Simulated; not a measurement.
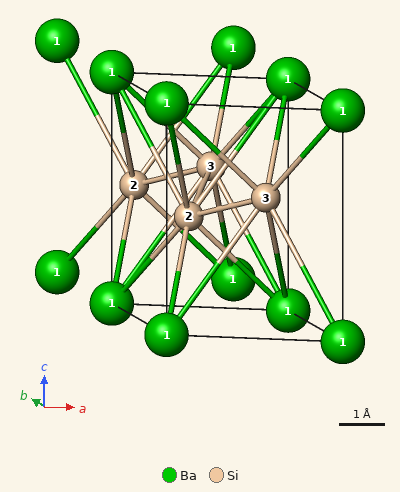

The input geometry (ball-and-stick view of the cell of the calculation, repeated 1 × 2 × 1, seen slightly off an axis; atoms are numbered from 1 in the order of the input). An atom can appear more than once, as a periodic image.

Run report: BaSi₂, band-structure calculation

System: BaSi₂ (P-3m1, 3 atoms in the cell).
Method: DFT, LDA, all-electron LAPW, scalar-relativistic, no spin polarisation.

The structure derives from an entry of the Crystallography Open Database. It belongs to a series of runs on one base structure; here: equal xx and yy strain of +1 %. Figures and captions count atoms from 1; the log counts them from 0 in places.

The input
```yaml
crystal:
  lattice:
    - [4.0874678968, 0.0, 0.0]
    - [-2.0437339484, 3.5398510358, 0.0]
    - [0.0, 0.0, 5.33]
  atoms:
    - { symbol: Ba, position: [0.0, 0.0, 0.0] }
    - { symbol: Si, position: [0.3333333333, 0.6666666667, 0.432] }
    - { symbol: Si, position: [0.6666666667, 0.3333333333, 0.568] }
kpoints:
  mp_grid: { grid: [12, 12, 8] }
  band_path:
    path:
      - [0.0, 0.0, 0.0]
      - [0.5, 0.0, 0.0]
      - [0.3333333333, 0.3333333333, 0.0]
      - [0.0, 0.0, 0.0]
      - [0.0, 0.0, 0.5]
      - [0.5, 0.0, 0.5]
      - [0.3333333333, 0.3333333333, 0.5]
      - [0.0, 0.0, 0.5]
      - [0.5, 0.0, 0.5]
    npoints: 5
scf:
  occupations: { method: fermi_dirac, width: 0.08 }
hamiltonian:
  xc: lda
  pseudopotentials: { kind: all_electron, lapw: { basis_error: 0.001 } }
output:
  forces: true
  stress: true
  eigenvalues: true
```

Run as:
```bash
dft run input.yaml --threads 1 --pin off --max-ram 4096MiB --backend cpu --events-out ev --progress --plain --runs-dir out
```

The program's output
```
LAPW: plane waves up to 7.044 Å⁻¹, error target 1.0e-3 eV per atom; small_component_spin mean_spin; Si in spheres of 1.234 Å, 12 of its electrons in bands, Dirac shells []; Ba in spheres of 1.474 Å, 28 of its electrons in bands, Dirac shells [] (how accurate: hamiltonian.pseudopotentials.lapw.basis_error, Limitations)
Engine: dft, aarch64-unknown-linux-gnu
Pseudopotentials: kind: all_electron
Pseudopotential: Ba, LAPW, valence charge 28, lapw/all_electron/scalar/gaussian/Ba, Koelling and Harmon's equation, gaussian nucleus
Pseudopotential: Si, LAPW, valence charge 12, lapw/all_electron/scalar/gaussian/Si, Koelling and Harmon's equation, gaussian nucleus
Functional definition: SPW92
  exchange = slater_x
  correlation = pw_c
Crystal: 3 atoms, lattice volume = 77.120 Å³
Basis set: ecut = 189.04646349030511 eV, 449 PW (Γ), exchange–correlation at level 2
Bands: 32, of which v1, the nominal top of the filled ones, is band 26 counted from 1 (25 counted from 0)
Symmetry: 12 space group operations
Space group: P-3m1 (ITA 164), of the structure as read, at distance tolerance 4.3e-5 Å
k-points: 131 of 1152
Non-local potential: Ba, projectors of the file, none
Non-local potential: Si, projectors of the file, none
Initial density: superposition of atomic densities (chi_scale 0.1, normalization cell, long waves kept (reshape's long-wave potential 0.01 eV rms))
Initial wavefunctions: plane waves of lowest kinetic energy (no species holds an atomic orbital)
Functional: x = slater, c = lda
iter 1 solved again at ethr=9.69e-4 eV; its pass at ethr=1.00e-1 eV (dr2=5.04e-1 eV) is discarded
SCF iter   1: F=—  HF=-236934.338512 eV  |F-HF|=—  |Δ(HF+E_count)|=         —  Δρ=2.21e-2  dr2=5.04e-1  ethr=9.69e-4  ⟨swp⟩=2.1  Hψ=28211  notcnv=0
preconditioner: auto → Kerker (q_TF=auto, 2.555 Å⁻¹)  [metal: Δε(μ)=0.023 eV  Ē_g=10.542 eV  σ=0.080 eV  W_gap=0.07  n_scr=22 (ndim 8)  ℏωp=16.9 eV  f_vac=0.000  D(μ)=0.79/eV (n_scr^D=2)]
SCF iter   2: F=—  HF=-236934.248080 eV  |F-HF|=—  |Δ(HF+E_count)|=   9.04e-2  Δρ=1.47e-2  dr2=2.51e-1  ethr=9.69e-4  ⟨swp⟩=2.0  Hψ=12850  notcnv=0
iter 3 solved again at ethr=3.51e-5 eV; its pass at ethr=4.82e-4 eV (dr2=1.82e-2 eV) is discarded
SCF iter   3: F=—  HF=-236934.185140 eV  |F-HF|=—  |Δ(HF+E_count)|=   6.29e-2  Δρ=3.33e-3  dr2=1.81e-2  ethr=3.51e-5  ⟨swp⟩=2.0  Hψ=21814  notcnv=0
SCF iter   4: F=—  HF=-236934.181871 eV  |F-HF|=—  |Δ(HF+E_count)|=         —  Δρ=9.27e-4  dr2=8.72e-4  ethr=3.48e-5  ⟨swp⟩=2.7  Hψ=12745  notcnv=0
the basis was enlarged: its passes take 72.6 KiB over the memory plan, 1 of 1 planned eigensolver slots
SCF iter   5: F=—  HF=-236934.181045 eV  |F-HF|=—  |Δ(HF+E_count)|=   8.26e-4  Δρ=4.58e-4  dr2=1.79e-4  ethr=1.68e-6  ⟨swp⟩=2.2  Hψ=12530  notcnv=0
SCF iter   6: F=—  HF=-236934.181053 eV  |F-HF|=—  |Δ(HF+E_count)|=   8.56e-6  Δρ=1.82e-4  dr2=3.56e-5  ethr=3.44e-7  ⟨swp⟩=2.0  Hψ=12506  notcnv=0
SCF iter   7: F=—  HF=-236934.181058 eV  |F-HF|=—  |Δ(HF+E_count)|=   4.60e-6  Δρ=4.11e-5  dr2=2.89e-6  ethr=6.84e-8  ⟨swp⟩=2.7  Hψ=12603  notcnv=0
SCF iter   8: F=—  HF=-236934.181056 eV  |F-HF|=—  |Δ(HF+E_count)|=   1.33e-6  Δρ=1.61e-5  dr2=6.18e-7  ethr=5.57e-9  ⟨swp⟩=2.9  Hψ=12744  notcnv=0
SCF iter   9: F=-236934.181056 eV  HF=-236934.181056 eV  |F-HF|=5.63e-8  |Δ(HF+E_count)|=   1.02e-7  Δρ=5.87e-6  dr2=7.64e-8  ethr=1.19e-9  ⟨swp⟩=2.3  Hψ=12551  notcnv=0
SCF 1 converged in 9 iterations: F = -236934.181056 eV  dr2 = 7.64e-8
```

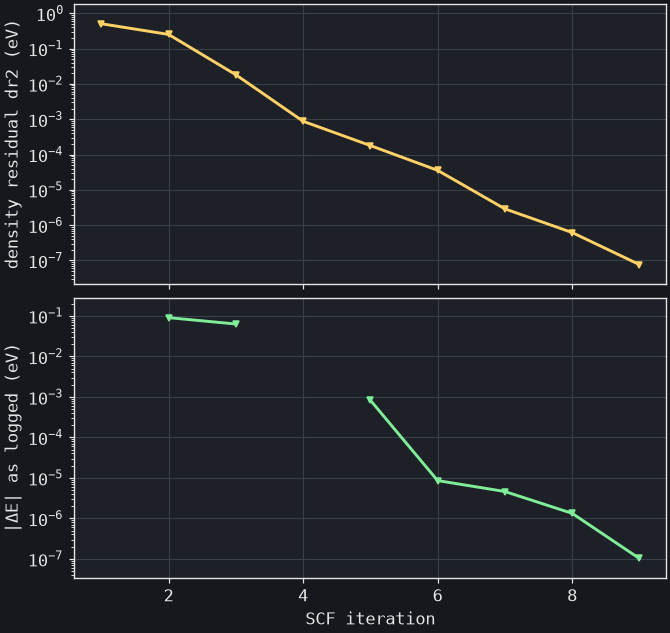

Convergence of the self-consistent field: density residual dr2 and size of the energy change against the SCF iteration. The residual falls at every step.

```
NSCF: frozen V_eff on 41 k-points
SCF converged after 9 iterations
Free energy (F): -236934.181056 eV
Harris-Foulkes:  -236934.181056 eV  (|F-HF|=5.63e-8)
Internal energy: -236934.161837 eV  (E = F + TS)
E sigma→0 (E₀):  -236934.171447 eV
Entropy (-TS):   -0.019219 eV (-6.406 meV/atom)
Fermi energy:    10.541966 eV
--- Per-component energies (eV) ---
  E_band       = -3598.298501
  E_kinetic    = 251391.052970
  E_xc         = -6302.306161
  E_electrostatic = -482022.908646  (all electrons and nuclei)
  E_smearing   = -0.019219  (= −TS)
  E_closure    = 0.000000  (closes the sum)
  E_atoms      = -236918.725800  (free atoms, spherical and without spin; not in F)
  Σ components = -236934.181056   (vs F -236934.181056, Δ=0.00e0)
  Basis errors (estimates in eV, not in F): energy 4.6e-4 per atom: plane waves 4.3e-4 (2.5e-4 summed), levels above the bands 7.9e-23, relativity 3.7e-9, radial functions 3.5e-5, core shells 2.5e-10; eigenvalues (radial functions only) 1.9e-5; not estimated: angular momenta, meshes, grids; target (lapw.basis_error) 1.0e-3; muffin-tin radii Si 1.234 Å, Ba 1.474 Å
--- Forces (eV/Å), atoms counted from 1 ---
  atom   1  Ba     0.00000000     0.00000000     0.00000000
  atom   2  Si     0.00000000    -0.00000000     0.12285900
  atom   3  Si    -0.00000000     0.00000000    -0.12285900
  max |Σ_I F_I| component: 9.86e-32 eV/Å
--- Stress (GPa, compression-positive) ---
       -3.784074      -0.000000      -0.000000
       -0.000000      -3.784074       0.000000
       -0.000000      -0.000000      -3.328691
  P = ⅓ Tr σ = -3.6323 GPa (-36.323 kbar)
--- Band table (eV; the first three rows and the last of 131) ---
  k-point 0: bands = ["-226.3180", "-163.7013", "-163.7013", "-163.7004", "-122.8323", "-122.8294", "-79.6918", "-79.6918", "-79.6813", "-79.6813", "-79.6566", "-79.6563", "-72.8357", "-72.8357", "-72.8348", "-72.8299", "-72.8299", "-17.2723", "-2.7175", "-2.0845", "-2.0845", "-0.2128", "7.5852", "8.8454", "8.8454", "9.3503", "10.7418", "12.5442", "12.5442", "13.9032", "13.9032", "14.0129"]
  k-point 1: bands = ["-226.3180", "-163.7013", "-163.7013", "-163.7004", "-122.8323", "-122.8294", "-79.6918", "-79.6918", "-79.6813", "-79.6813", "-79.6566", "-79.6563", "-72.8357", "-72.8357", "-72.8348", "-72.8299", "-72.8299", "-17.2718", "-2.7923", "-2.0835", "-2.0835", "-0.0681", "7.2378", "8.8740", "8.8740", "9.6744", "10.7826", "12.2842", "12.2842", "13.7076", "13.7076", "13.9397"]
  k-point 2: bands = ["-226.3180", "-163.7013", "-163.7013", "-163.7004", "-122.8323", "-122.8294", "-79.6918", "-79.6918", "-79.6813", "-79.6813", "-79.6566", "-79.6563", "-72.8357", "-72.8357", "-72.8348", "-72.8299", "-72.8299", "-17.2707", "-2.9502", "-2.0810", "-2.0810", "0.2722", "6.6037", "8.9479", "8.9479", "10.2498", "10.9373", "11.8509", "11.8509", "13.2805", "13.2805", "13.5502"]
  k-point 130: bands = ["-226.3180", "-163.7013", "-163.7013", "-163.7004", "-122.8309", "-122.8309", "-79.6928", "-79.6868", "-79.6868", "-79.6804", "-79.6563", "-79.6563", "-72.8357", "-72.8357", "-72.8348", "-72.8299", "-72.8299", "-17.1691", "-2.7209", "-2.7209", "-2.5602", "2.5374", "2.5374", "6.6827", "9.1669", "9.1669", "12.3481", "13.5797", "13.5797", "14.5012", "14.5012", "15.3771"]
```

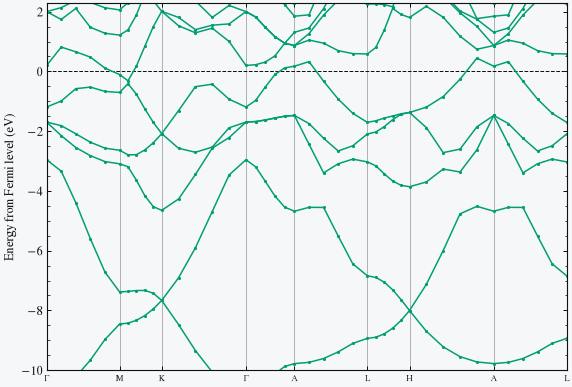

Band structure along Γ–M–K–Γ–A–L–H–A–L, with energies from the Fermi level. Bands cross the Fermi level: a metal at this level of theory.

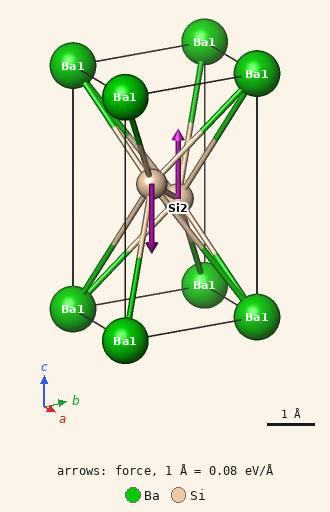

Forces on the atoms as pink arrows (ball-and-stick view of the cell of the calculation, seen slightly off an axis; atoms are numbered from 1 in the order of the input). The largest act on Si2, Si3 (0.12 eV/Å). The geometry is not a stationary point of this energy.

Results in brief

| quantity | value |
| --- | --- |
| outcome | converged |
| space group (tolerance 0.01 Å) | P-3m1 (164) |
| electrons in bands | 52 |
| free energy | −236934.1811 eV |
| Fermi energy | 10.542 eV |
| pressure | −3.63 GPa |
| electronic character | metal |
| largest force (length of the vector) | 0.123 eV/Å |
| hardware | 1 thread of Arm Neoverse V2, 112 GiB of memory available, shared host |
| wall time | 41 s |
| peak memory | 0.55 GiB |
